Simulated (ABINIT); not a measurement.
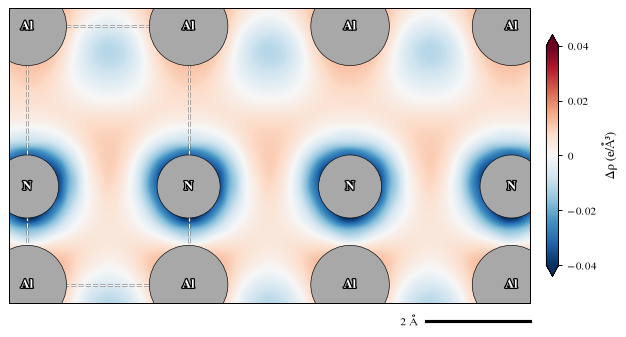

AlN. Difference of the valence pseudo-densities of two functionals at the same geometry, on the (100) plane of the calculation cell: one of LDA and SCAN less the other.

Space group P6₃mc.

Both computed with ABINIT (plane waves, PAW), on the same k-point mesh. Grey discs cover the atomic cores.

```
Al N
1.0
     3.11300    0.00000    0.00000
    -1.55650    2.69594    0.00000
     0.00000    0.00000    4.98100
Al N
2 2
Direct
  0.66667 0.33333 0.50000
  0.33333 0.66667 0.00000
  0.66667 0.33333 0.88000
  0.33333 0.66667 0.38000
```

**Which was subtracted from which, and what does the map show?**

It is LDA less SCAN. Against SCAN, LDA gives less density around N (−0.022 e/Å³ on average at 0.8 Å from the nucleus) and a change of −0.013 e/Å³ at the midpoint of Al–N.

Wall time of the runs with 4 atoms in the input: LDA band structure, 57 s; SCAN band structure, 2.9 min. They ran on one thread of Arm Neoverse V2. Launch command: `abinit run.abi > log 2>&1`. Each time covers all that its run computed. The hosts were shared, so the times are rough.
